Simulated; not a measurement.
**Cs₂SnI₆: field-gradient calculation (part 1 of 2)**

System: Cs₂SnI₆ (Fm-3m, 9 atoms in the cell).
Method: DFT, PBE, plane waves, PAW, no spin polarisation.

The structure derives from an entry of the Crystallography Open Database. Figures and captions count atoms from 1; the log counts them from 0 in places.

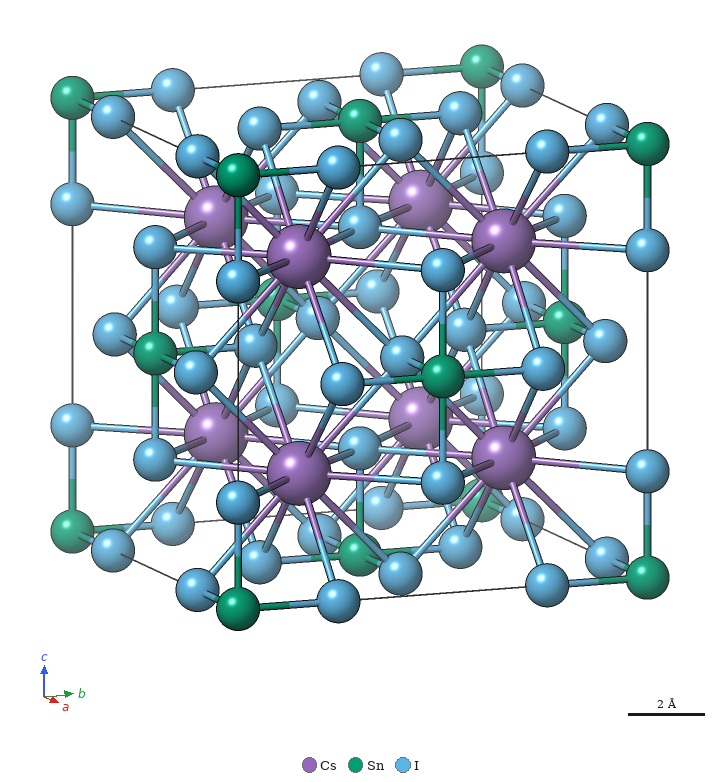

Figure 1. The structure (ball-and-stick view of the cell 4 times as large as that of the calculation, set on its symmetry axes, seen slightly off an axis).

### Key numbers

```csv
quantity,value
outcome,converged
space group (tolerance 0.01 Å),Fm-3m (225)
electrons treated,134
free energy,−62451.3610 eV
Fermi energy,4.777 eV
pressure,1.61 GPa
field gradient V_zz (10²¹ V/m²),"Cs 0.0000, Cs 0.0000, Sn 0.0000, I 56.57, I 56.57, I 56.57, I 56.57, I 56.57 (the first 8 of 9 sites)"
largest force (length of the vector),0.311 eV/Å
hardware,"4 threads of Arm Neoverse V1, 24 GiB of memory available, shared host"
wall time,10 s (CPU time 37 s)
peak memory,1.3 GiB
```

Settings chosen away from the usual ones: scf.mixing.algorithm = "broyden", scf.mixing.beta = 0.9, scf.mixing.ndim = 8. Warnings of the run: the field gradients leave out spin–orbit coupling.

### The input
```yaml
crystal:
  lattice:
    - [0.0, 5.815, 5.815]
    - [5.815, 0.0, 5.815]
    - [5.815, 5.815, 0.0]
  atoms:
    - { symbol: Cs, position: [0.25, 0.25, 0.25] }
    - { symbol: Cs, position: [0.75, 0.75, 0.75] }
    - { symbol: Sn, position: [0.0, 0.0, 0.0] }
    - { symbol: I, position: [0.755, 0.245, 0.245] }
    - { symbol: I, position: [0.245, 0.755, 0.245] }
    - { symbol: I, position: [0.245, 0.755, 0.755] }
    - { symbol: I, position: [0.755, 0.245, 0.755] }
    - { symbol: I, position: [0.245, 0.245, 0.755] }
    - { symbol: I, position: [0.755, 0.755, 0.245] }
kpoints:
  mp_grid: { grid: [5, 5, 5] }
scf:
  occupations: { method: fermi_dirac, width: 0.02 }
  mixing: { algorithm: broyden, beta: 0.9, ndim: 8 }
hamiltonian:
  xc: pbe
  pseudopotentials: { kind: paw }
output:
  forces: true
  stress: true
  populations: true
  efg:
    quadrupole_moments_barn: { Cs: -0.00343, Sn: -0.132, I: -0.68822 }
    contact_densities: true
  write_density: true
  write_potential: true
  elf: true
  volumetric_format: npy
```

Launched with:
```bash
dft run input.yaml --threads 4 --pin off --max-ram 8192MiB --backend cpu --events-out ev --progress --plain --runs-dir out
```

### The program's output
```
Sn, I, Cs: output.efg is read without spin–orbit coupling, which moves field gradients at and beside such atoms by some per cent and up to a factor of two; PAW files take it under magnetization.noncollinear and magnetization.spin_orbit
Engine: dft, aarch64-unknown-linux-gnu
Pseudopotentials: kind: paw
Pseudopotential: Cs, paw, valence charge 9, recommended cutoff 420 eV (normal), Cs.paw
Pseudopotential: Sn, paw, valence charge 14, recommended cutoff 420 eV (normal), Sn.paw
Pseudopotential: I, paw, valence charge 17, recommended cutoff 420 eV (normal), I.paw
Functional definition: PBE
  parameter kappa = 0.804
  parameter beta = 0.06672455060314922
  exchange = pbe_x(kappa = kappa, mu = beta*pi^2/3)
  correlation = pbe_c(beta = beta)
Crystal: 9 atoms, lattice volume = 393.259 Å³
Basis set: ecut = 420 eV, 7727 PW (Γ), exchange–correlation on 120×120×120 points (8 copies of the dense FFT grid, shifted against one another)
Bands: 81, of which v1, the nominal top of the filled ones, is band 67 counted from 1 (66 counted from 0)
Symmetry: 48 space group operations
Space group: Fm-3m (ITA 225), of the structure as read, at distance tolerance 7.3e-5 Å
k-points: 10 of 125
Non-local potential: Cs, projectors of the file, l = 0: 3, l = 1: 2, l = 2: 2, l = 3: 2
Non-local potential: Sn, projectors of the file, l = 0: 2, l = 1: 2, l = 2: 2, l = 3: 2
Non-local potential: I, projectors of the file, l = 0: 2, l = 1: 2, l = 2: 2, l = 3: 2
PAW form: soft (Blöchl's): semilocal exchange-correlation on the pseudo side does not see the compensation charge
PAW one-centre angular grid: Cs, 194 points (default); XC on 64 Gauss nodes
PAW one-centre angular grid: Sn, 590 points (default); XC on 64 Gauss nodes
PAW one-centre angular grid: I, 590 points (default); XC on 64 Gauss nodes
Initial density: superposition of atomic densities (neutral atoms: chi_scale 0, normalization atom), corrected by the library's trained network
Initial wavefunctions: pseudopotential atomic-orbital guess
Functional: x = pbe(κ = 0.804, μ = 0.2195149727645171), c = pbe(β = 0.06672455060314922)
SCF iter   1: F=—  HF=-62451.360208 eV  |F-HF|=—  |Δ(HF+E_count)|=         —  Δρ=7.75e-4  dr2=2.61e-3  ethr=1.77e-3  ⟨swp⟩=8.0  Hψ=3623  notcnv=0  defer=23
preconditioner: auto → Resta (q_TF=auto, 2.280 Å⁻¹)  ε∞=3.1  [insulator: Δε(μ)=0.195 eV  Ē_g=10.089 eV  σ=0.020 eV  W_gap=0.98  n_scr=64 (ndim 8)  ℏωp=14.5 eV  f_vac=0.063  D(μ)=0.04/eV (n_scr^D=0)  ε∞_Penn≈3.1]
SCF iter   2: F=—  HF=-62451.361744 eV  |F-HF|=—  |Δ(HF+E_count)|=   1.54e-3  Δρ=5.40e-4  dr2=2.25e-3  ethr=1.95e-6  ⟨swp⟩=3.1  Hψ=2078  notcnv=0  defer=87  κ⁻¹=1.0e0(r=1)
SCF iter   3: F=—  HF=-62451.361034 eV  |F-HF|=—  |Δ(HF+E_count)|=   7.10e-4  Δρ=1.96e-4  dr2=1.45e-4  ethr=1.68e-6  ⟨swp⟩=3.0  Hψ=1459  notcnv=0  defer=87  κ⁻¹=3.9e-2(r=2)
SCF iter   4: F=—  HF=-62451.361065 eV  |F-HF|=—  |Δ(HF+E_count)|=   3.08e-5  Δρ=5.04e-5  dr2=1.51e-5  ethr=1.08e-7  ⟨swp⟩=2.0  Hψ=1394  notcnv=0  defer=87  κ⁻¹=9.3e-3(r=3)
SCF iter   5: F=—  HF=-62451.361025 eV  |F-HF|=—  |Δ(HF+E_count)|=   4.02e-5  Δρ=1.73e-5  dr2=3.38e-6  ethr=1.13e-8  ⟨swp⟩=2.0  Hψ=1394  notcnv=0  defer=87  κ⁻¹=8.3e-4(r=4)
SCF iter   6: F=—  HF=-62451.361027 eV  |F-HF|=—  |Δ(HF+E_count)|=   2.48e-6  Δρ=6.92e-6  dr2=2.46e-7  ethr=2.52e-9  ⟨swp⟩=2.0  Hψ=1066  notcnv=0  defer=87  κ⁻¹=8.0e-5(r=5)
SCF iter   7: F=-62451.361028 eV  HF=-62451.361028 eV  |F-HF|=1.71e-8  |Δ(HF+E_count)|=   3.31e-7  Δρ=2.08e-6  dr2=2.96e-8  ethr=7.46e-11  ⟨swp⟩=19.4  Hψ=7346  notcnv=0
SCF 1 converged in 7 iterations: F = -62451.361028 eV  dr2 = 2.96e-8
  greatest PAW one-centre occupation: 0.999 electrons in one spin orbital (limit 2), on the I atom at site 8 (counted from 0), in its partial waves of l = 2
```

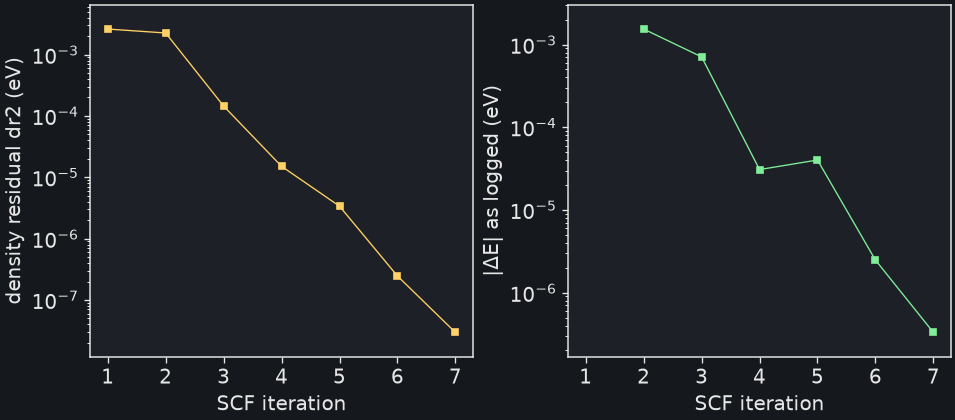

Figure 2. Convergence of the self-consistent field: density residual dr2 and size of the energy change against the SCF iteration. The residual falls at every step.

```
SCF converged after 7 iterations
Stability not checked: this state was not tested for a lower state beside it, because the mixer in use, unlike msr1, does not test its closes by its own steps (another_mixer; see scf.mixing.algorithm and scf.lower_state_search)
Free energy (F): -62451.361028 eV
Harris-Foulkes:  -62451.361028 eV  (|F-HF|=1.71e-8)
Internal energy: -62451.360912 eV  (E = F + TS)
E sigma→0 (E₀):  -62451.360970 eV
Entropy (-TS):   -0.000116 eV (-0.013 meV/atom)
Fermi energy:    4.777431 eV
--- Per-component energies (eV) ---
  E_band       = -2583.180252
  E_kinetic    = 1606.503472
  E_local      = -15413.422206  (includes V_loc(G=0)·N_el)
  E_nonlocal   = -515.485125
  E_hartree    = 7881.065619
  E_xc         = -1498.943083
  E_vxc        = -1120.006915  (∫ρ·V_xc dr)
  E_paw        = -43171.766126  (= ΣΔE_a)
  E_vpaw       = -2902.905756  (= ΣTr[D̂ρ^β])
  E_aug_tail   = -0.000119  (compensation charges beyond the density's cutoff)
  E_ewald      = -11339.313344
  E_smearing   = -0.000116  (= −TS)
  E_closure    = -0.000000  (closes the sum)
  Σ components = -62451.361028   (vs F -62451.361028, Δ=0.00e0)
--- Forces (eV/Å), atoms counted from 1 ---
  atom   1  Cs    -0.00000000     0.00000000     0.00000000
  atom   2  Cs    -0.00000000    -0.00000000     0.00000000
  atom   3  Sn     0.00000000    -0.00000000     0.00000000
  atom   4  I      0.31053963    -0.00000000     0.00000000
  atom   5  I      0.00000000     0.31053963     0.00000000
  atom   6  I     -0.31053963     0.00000000    -0.00000000
  atom   7  I     -0.00000000    -0.31053963     0.00000000
  atom   8  I      0.00000000    -0.00000000     0.31053963
  atom   9  I      0.00000000    -0.00000000    -0.31053963
  max |Σ_I F_I| component: 1.67e-16 eV/Å
--- Stress (GPa, compression-positive) ---
        1.614878       0.000000       0.000000
        0.000000       1.614878       0.000000
       -0.000000       0.000000       1.614878
  P = ⅓ Tr σ = 1.6149 GPa (16.149 kbar)
--- PAW observables at the nuclei: V_zz in 10²¹ V/m², potentials from the cell's mean, atoms counted from 1 ---
  atom   1  Cs V_zz =    +0.000000   η = 0.0000   by run symmetry: forbidden   C_q = -0.0000 MHz
            electrostatic potential = -9373.814107 V   contact ρ = 1900601.136124 e/Å³
  atom   2  Cs V_zz =    +0.000000   η = 0.0000   by run symmetry: forbidden   C_q = -0.0000 MHz
            electrostatic potential = -9373.814107 V   contact ρ = 1900601.136124 e/Å³
  atom   3  Sn V_zz =    -0.000000   η = 0.0000   by run symmetry: forbidden   C_q = +0.0000 MHz
            electrostatic potential = -8167.336224 V   contact ρ = 1236330.344537 e/Å³
  atom   4  I  V_zz =   +56.567519   η = 0.0000   by run symmetry: allowed   C_q = -941.3449 MHz
            electrostatic potential = -8886.987210 V   contact ρ = 1603933.398756 e/Å³
  atom   5  I  V_zz =   +56.567519   η = 0.0000   by run symmetry: allowed   C_q = -941.3449 MHz
            electrostatic potential = -8886.987210 V   contact ρ = 1603933.398756 e/Å³
  atom   6  I  V_zz =   +56.567519   η = 0.0000   by run symmetry: allowed   C_q = -941.3449 MHz
            electrostatic potential = -8886.987210 V   contact ρ = 1603933.398756 e/Å³
  atom   7  I  V_zz =   +56.567519   η = 0.0000   by run symmetry: allowed   C_q = -941.3449 MHz
            electrostatic potential = -8886.987210 V   contact ρ = 1603933.398756 e/Å³
  atom   8  I  V_zz =   +56.567519   η = 0.0000   by run symmetry: allowed   C_q = -941.3449 MHz
            electrostatic potential = -8886.987210 V   contact ρ = 1603933.398756 e/Å³
  atom   9  I  V_zz =   +56.567519   η = 0.0000   by run symmetry: allowed   C_q = -941.3449 MHz
            electrostatic potential = -8886.987210 V   contact ρ = 1603933.398756 e/Å³
--- Band table (eV; the first three rows and the last of 10) ---
  k-point 0: bands = ["-39.1943", "-39.1937", "-39.1937", "-39.1937", "-39.1936", "-39.1936", "-39.1417", "-39.1417", "-39.1417", "-39.1411", "-39.1411", "-39.1411", "-39.1409", "-39.1409", "-39.1409", "-39.1402", "-39.1402", "-39.1402", "-38.9946", "-38.9944", "-38.9944", "-38.9944", "-38.9943", "-38.9943", "-38.9936", "-38.9936", "-38.9933", "-38.9933", "-38.9933", "-38.9929", "-16.7706", "-16.7706", "-16.7146", "-16.7146", "-16.7146", "-15.7449", "-15.7409", "-7.6016", "-6.7891", "-6.7891", "-6.7891", "-6.4270", "-6.4270", "-2.6523", "-2.6523", "-2.6523", "-2.5991", "-2.5991", "-2.5991", "-2.1912", "1.3735", "1.3735", "1.3735", "2.6214", "2.6214", "2.6214", "3.8112", "3.8112", "3.8112", "4.0465", "4.0465", "4.1897", "4.1897", "4.1897", "4.6653", "4.6653", "4.6653", "4.8462", "8.7246", "8.7246", "8.7246", "8.8177", "9.2147", "9.2147", "9.3946", "9.7550", "9.7550", "9.7550", "10.5994", "10.5994", "10.5994"]
```
